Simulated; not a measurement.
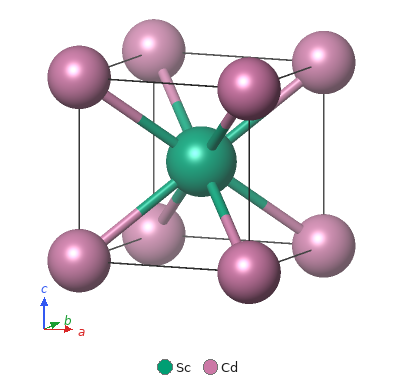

The figure gives a ball-and-stick picture of the atoms, viewed slightly off an axis. Atoms at the boundary of the conventional unit cell (the box) are drawn once for each face, edge or corner they touch.

Cell constants: a = 3.48 Å, b = 3.48 Å, c = 3.48 Å, α = 90.00°, β = 90.00°, γ = 90.00°.

**Formula?**

ScCd. The cell holds 1 Sc, 1 Cd, counting shared atoms by their share.

**Name the space group.**

Pm-3m (No. 221), with Sc on 1b and Cd on 1a.

**Which known structure type is this?**

Caesium chloride (CsCl, B2) type.

**How many neighbours does Sc have, and of what kind?**

Each Sc has eight Cd in a cubic arrangement at about 3.0 Å.

**Describe the connectivity.**

The bonds build a three-dimensional framework.

Origin of the cell: a structure listed in the Materials Project. The cell was then strained or its atoms displaced on purpose. A calculation with the program used it as input.

Timing: the LDA single point behind this (2 atoms in its input) took 8.3 s of wall time on one thread (processor not recorded). Command: `dft run input.yaml --threads 1 --pin off --max-ram 1331MiB --backend cpu --events-out ev --progress --plain --runs-dir out`. The program was a development build.
